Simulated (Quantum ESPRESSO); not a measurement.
**A series of single points on ScB$_{2}$**

System: ScB$_{2}$ (3 atoms in the cell).
Method: Kohn-Sham DFT of a periodic cell, PBE, SSSP 1.3 efficiency PBE, no spin polarisation (Quantum ESPRESSO 7.5).

The 7 runs differ only in the geometry, by an even scaling of the cell at fixed fractional positions. The structure derives from an entry of the Crystallography Open Database.

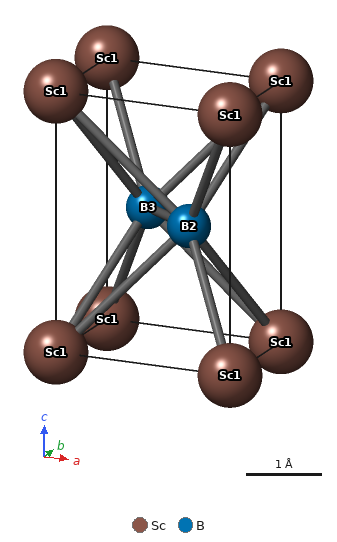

Figure 1. The structure of run 4 (ball-and-stick view of the cell of the calculation, seen slightly off an axis; atoms are numbered from 1 in the order of the input).

### Input file of run 4
```
&CONTROL
  calculation = 'scf'
  prefix = 'pwscf'
  outdir = './tmp'
  pseudo_dir = './pseudo'
  tprnfor = .true.
  tstress = .true.
  disk_io = 'low'
/
&SYSTEM
  ibrav = 0
  nat = 3
  ntyp = 2
  ecutwfc = 60
  ecutrho = 440
  nbnd = 15
  occupations = 'smearing'
  smearing = 'fd'
  degauss = 0.00367493
/
&ELECTRONS
  conv_thr = 6d-10
  electron_maxstep = 120
  mixing_beta = 0.5
/
ATOMIC_SPECIES
Sc    44.9559 Sc_ONCV_PBE-1.0.oncvpsp.upf
B     10.8100 b_pbe_v1.4.uspp.F.UPF
CELL_PARAMETERS angstrom
   3.1500000000    0.0000000000    0.0000000000
  -1.5750000000    2.7279800219    0.0000000000
   0.0000000000    0.0000000000    3.5200000000
ATOMIC_POSITIONS crystal
Sc     0.0000000000    0.0000000000    0.0000000000
B      0.6666666667    0.3333333333    0.5000000000
B      0.3333333333    0.6666666667    0.5000000000
K_POINTS automatic
10 10 8 0 0 0
```

### File pp_density.in of run 4
```
&INPUTPP
  prefix = 'pwscf'
  outdir = './tmp'
  filplot = 'density.dat'
  plot_num = 0
/
&PLOT
  nfile = 1
  filepp(1) = 'density.dat'
  iflag = 3
  output_format = 6
  fileout = 'density.cube'
/
```

### File pp_potential.in of run 4
```
&INPUTPP
  prefix = 'pwscf'
  outdir = './tmp'
  filplot = 'potential.dat'
  plot_num = 11
/
&PLOT
  nfile = 1
  filepp(1) = 'potential.dat'
  iflag = 3
  output_format = 6
  fileout = 'potential.cube'
/
```

Command:
```bash
OMP_NUM_THREADS=1 pw.x -in pw.in > pw.out
OMP_NUM_THREADS=1 pp.x -in pp_density.in > pp_density.out
OMP_NUM_THREADS=1 pp.x -in pp_potential.in > pp_potential.out
```

Run 5 has the same physical settings and fractional positions; its lattice vectors (Å) are:
```
   3.170862    0.000000    0.000000
  -1.585431    2.746047    0.000000
   0.000000    0.000000    3.543312
```

### Results, with one run withheld

| run | volume per atom (Å³) | free energy per atom, from the lowest run given (meV) | pressure (GPa) |
| --- | --- | --- | --- |
| 1 | 9.478 | 21.20 | 12.43 |
| 2 | 9.679 | 8.52 | 7.61 |
| 3 | 9.881 | 1.63 | 3.24 |
| 4 | 10.083 | 0.00 | −0.74 |
| 5 | 10.284 | ? | ? |
| 6 | 10.486 | 10.63 | −7.63 |
| 7 | 10.688 | 22.06 | −10.61 |

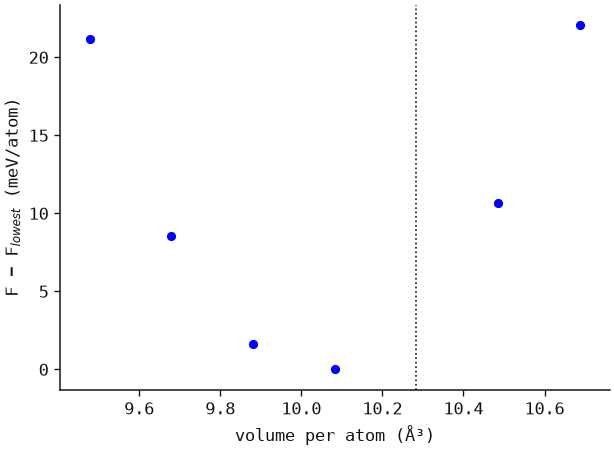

Figure 2. Free energy per atom of the runs given; the dotted line marks run 5.

Estimate the energy of run 5 from the others.

A cubic polynomial in V^(−2/3) (the Birch–Murnaghan form), fitted to the 6 runs given, misses them by at most 0.01 meV per atom. With x = V^(−2/3) − 0.21495 Å⁻², it reads F = −0.064529 + 107.66 x + 2.938e+05 x² − 62146 x³ (meV per atom). At run 5 it gives 3.14 meV per atom, and the run itself gives 3.15. The slope of the fit gives a pressure −dF/dV of −4.27 GPa there, and the run prints −4.35 GPa. The two needn't agree exactly: the fit is approximate, and the printed stress carries an error of its own. The fit has its minimum at 10.047 Å³ per atom, where V d²F/dV² gives 192 GPa. Cell shape and fractional positions are held, so this is the stiffness under even scaling; the relaxed bulk modulus wasn't computed.

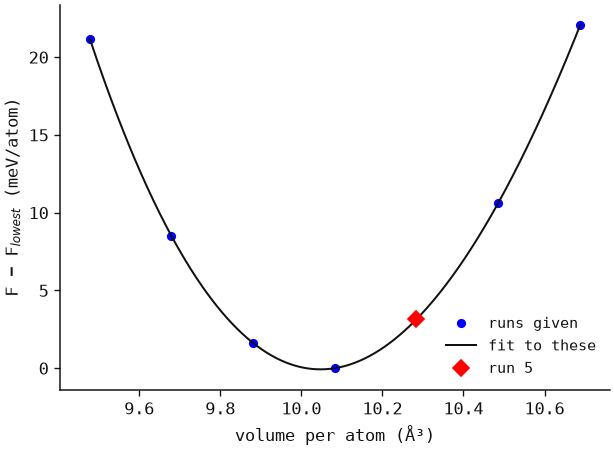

Figure 3. The fit and the withheld run.

### Some lines of the output (run 5)
```
[...]
     unit-cell volume          =     208.2050 (a.u.)^3
     number of k points=    70  Fermi-Dirac smearing, width (Ry)=  0.0037
     total energy              =    -104.74192541 Ry
     total energy              =    -104.81906134 Ry
     total energy              =    -104.83573440 Ry
     total energy              =    -104.83631962 Ry
     total energy              =    -104.83637473 Ry
     total energy              =    -104.83637582 Ry
     total energy              =    -104.83637594 Ry
     the Fermi energy is    11.9474 ev
!    total energy              =    -104.83637594 Ry
     The total energy is F=E-TS. E is the sum of the following terms:
     Computing stress (Cartesian axis) and pressure
          total   stress  (Ry/bohr**3)                   (kbar)     P=      -43.50
```

Time and hardware: 7 timed runs behind this (PBE single point; inputs of 3 atoms) needed 21 to 23 s of wall time each (median 22 s), on one thread of Arm Neoverse V1. The hosts were shared with other jobs, which can slow a run.
